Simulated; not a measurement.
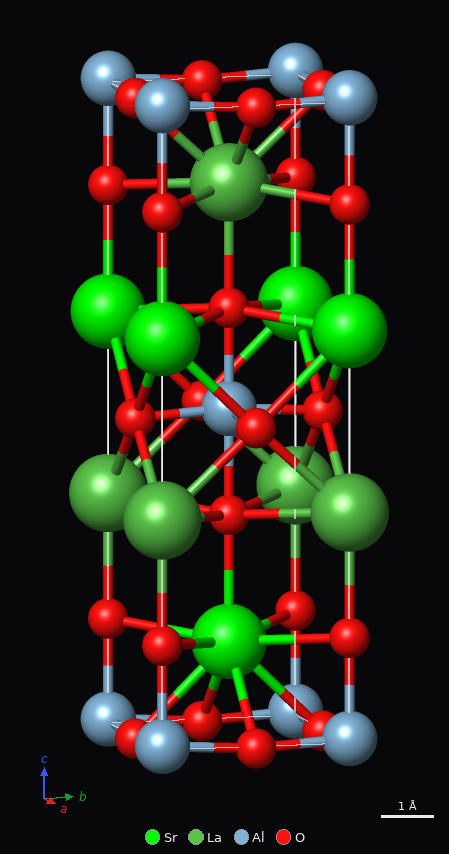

Ball-and-stick drawing of the structure, looking slightly off an axis. Atoms at the boundary of the conventional unit cell (the box) are drawn once for each face, edge or corner they touch.

SrLaAlO4, space group I4mm (No. 107), a = 3.766 Å, b = 3.766 Å, c = 12.510 Å, α = 90.00°, β = 90.00°, γ = 90.00°. The cell started as a structure listed in the Materials Project. Earlier steps of the study may have refined or changed the cell and positions. It went into a calculation with the program.

This one geometry was computed with an electronic-structure code (DFT, plane waves, PAW) at six levels of theory: PBE0, LDA, dielectric-dependent PBE0 (fraction 1/eps_inf of PBE), HSE06, r2SCAN and Hartree-Fock. It was relaxed beforehand with r2SCAN.

Q: Which level gives the highest pressure at this volume, and what does that say about its equilibrium volume?

A: Highest: Hartree-Fock (3.1 GPa), which points to the largest equilibrium volume. Lowest, with the smallest volume: LDA (-6.9 GPa). Levels within 0.5 GPa of each other can't be told apart.

Q: How does the band gap change with the level of theory?

A: LDA: a gap of 2.97 eV, indirect; r2SCAN: a gap of 3.53 eV, indirect; HSE06: a gap of 4.56 eV, indirect; dielectric-dependent PBE0 (fraction 1/eps_inf of PBE): a gap of 5.13 eV, indirect; PBE0: a gap of 5.30 eV, indirect; Hartree-Fock: a gap of 12.56 eV, indirect.

Q: Collect the results in a table.

A:
| level | cutoff (eV) | k-mesh of the run's cell | gap (eV) | pressure (GPa) |
| --- | --- | --- | --- | --- |
| PBE0 | 420 | 6×6×6 | 5.30 | -1.1 |
| LDA | 420 | 10×10×10 | 2.97 | -6.9 |
| dielectric-dependent PBE0 (fraction 1/eps_inf of PBE) | 420 | 6×6×6 | 5.13 | -0.8 |
| HSE06 | 420 | 6×6×6 | 4.56 | -1.2 |
| r2SCAN | 500 | 10×10×10 | 3.53 | 0.0 |
| Hartree-Fock | 420 | 6×6×6 | 12.56 | 3.1 |

Gaps are taken on the k-mesh, the band path or extra points of each run.

Time and hardware: 6 timed runs behind this (inputs of 7 atoms) took 16 s to 8.2 min of wall time each (median 2.4 min), on 2 threads of AMD EPYC 7R13 (Zen 3), plus one NVIDIA H100 GPU for 4 of the runs. For example: LDA single point, 16 s on 2 threads; r2SCAN single point, 33 s on 2 threads; PBE0 single point, 2.4 min on one NVIDIA H100 GPU, with 2 threads; HSE06 single point, 2.5 min on one NVIDIA H100 GPU, with 2 threads. This isn't a like-for-like benchmark. The hosts were shared, and the program was a development build.
